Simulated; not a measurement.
System: Ga₂O₃.

Input

```
crystal:
  lattice:
    - [2.31792125, 1.25812645, 4.47426622]
    - [-2.55099343, 1.42869694, 4.54915012]
    - [0.0311823, -3.00436059, 4.61370793]
  atoms:
    - { symbol: Ga, position: [0.35532441, 0.35765176, 0.35486328] }
    - { symbol: Ga, position: [0.14258232, 0.14427422, 0.14809317] }
    - { symbol: Ga, position: [0.64684635, 0.64193288, 0.64522376] }
    - { symbol: Ga, position: [0.85928943, 0.85230765, 0.85449679] }
    - { symbol: O, position: [0.55159001, 0.94817659, 0.25058366] }
    - { symbol: O, position: [0.2498911, 0.55249629, 0.94857095] }
    - { symbol: O, position: [0.94469321, 0.25448621, 0.54970061] }
    - { symbol: O, position: [0.44761172, 0.05485042, 0.74694518] }
    - { symbol: O, position: [0.74921867, 0.44349733, 0.05594139] }
    - { symbol: O, position: [0.05295279, 0.75032667, 0.44558121] }
hamiltonian:
  xc: pbesol
  pseudopotentials: { kind: paw }
  dispersion: d3bj
kpoints:
  mp_grid: { grid: [7, 7, 6] }
scf:
  occupations: { method: fermi_dirac, width: 0.05 }
output:
  forces: true
  stress: true
  eigenvalues: true
  write_density: true
  write_potential: true
  elf: true
  volumetric_format: npy
relax:
  f_tol: 0.01
  max_steps: 40
  cell: { stress_tol: 0.05 }
```

Command:

```sh
dft run input.yaml --threads 4 --pin off --max-ram 11264MiB --backend cpu --events-out ev --progress --plain --runs-dir out
```

Below, planes, directions and counts refer to the conventional cell (a = 4.98 Å, b = 4.98 Å, c = 13.37 Å, α = 90.00°, β = 90.00°, γ = 120.00°).

The fields are those of the run's last geometry, not of the input's.

Space group R-3c.

The calculation used Kohn-Sham DFT of a periodic cell, PBEsol with D3(BJ), built-in PAW.

Predict the valence pseudo-density and electron localisation function between the atoms.

Answer. Ga–O (1.92 Å): the density is about 0.7 e/Å³ at the midpoint; the ELF peaks at about 0.85 in the valence shell of O, 0.6 Å from its nucleus, and is about 0.35 at the midpoint.
Ga–O (2.07 Å): ρ at the midpoint is about 0.51 e/Å³; the ELF peaks at about 0.85 in the valence shell of O, 0.6 Å from its nucleus, and is about 0.30 at the midpoint: no localised pair shows between them.

Does the calculation make it a metal, or give it a gap?

Answer. It is gapped, with a Kohn–Sham gap of 2.8 eV on the k-point mesh, an upper bound to the gap of this method.

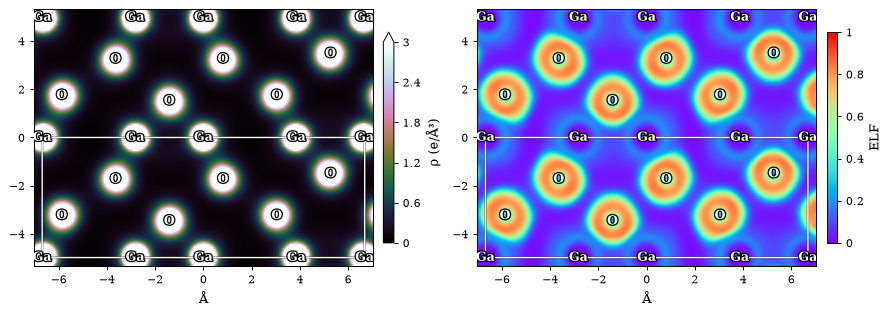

Computed valence pseudo-density and electron localisation function on the (11̄0) plane of the conventional cell, in this order. 

In a PAW calculation such maps are meaningful between the atoms, not at the nuclei.

Run time: the PBEsol+D3(BJ) cell relaxation behind this (10 atoms in its input) needed 4.6 min of wall time on 4 threads of Arm Neoverse V1, with a peak memory of 0.85 GiB. The host was shared, so the time is rough. The program was a development build.
